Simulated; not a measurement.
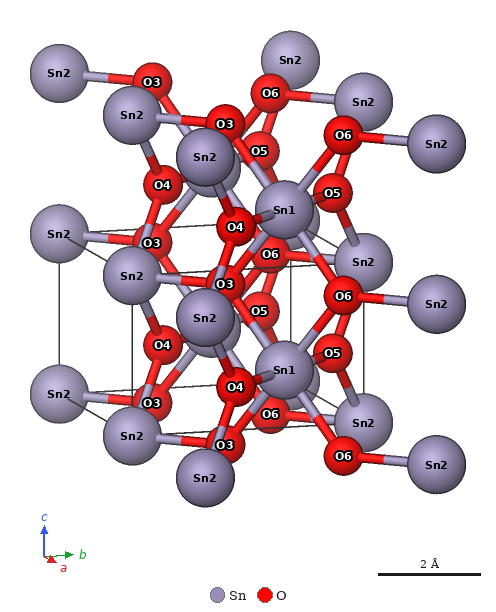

This is crystalline SnO2 (set up in P4_2/mnm). A ball-and-stick model of the cell of the calculation, repeated 2 × 1 × 2 with one cell outlined, seen slightly off an axis.

Level of theory: DFT r2SCAN, scalar-relativistic, plane waves, PAW. Set-up: plane-wave cutoff 500 eV; k-point mesh 6 × 6 × 8; occupations gaussian; smearing width 0.02 eV; no spin polarisation.

Change: Strain along c alone, −4.0 %, is applied. The other axes are held and the atoms relaxed.

Q: What is the effect?

A: The volume changes by −4.0 %, with a = b unchanged at 4.760 Å, c 3.201 → 3.073 Å (−4.0 %). The largest moves relative to the cell, 0.014 Å, are those of O3, O4, O5 and O6. O6 goes along [1 1 0]. Sn stays in place. Near-neighbour distances before and after: O–Sn 2.064 → 2.026 to 2.045 Å. The space group stays P4_2/mnm (No. 136). It costs 28.7 meV per atom. Pressure: 0.0 GPa before, 11.1 GPa after. The principal stresses (compression positive) are 19.8 GPa along c and 6.8 GPa across it. The gap on the k-mesh: 1.77 eV before, 2.33 eV after.

Drawn alike, the variant:

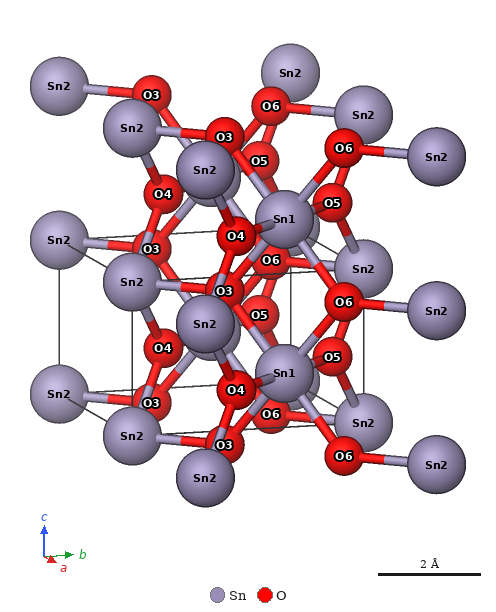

Wall-clock times with 6 atoms in the input, where recorded: r2SCAN single point, 6.5 s; r2SCAN relaxation, 26 s. They ran on one thread of Intel Xeon 6975P-C (Granite Rapids). This isn't a like-for-like benchmark. The hosts were shared with other jobs. The program was a development build.
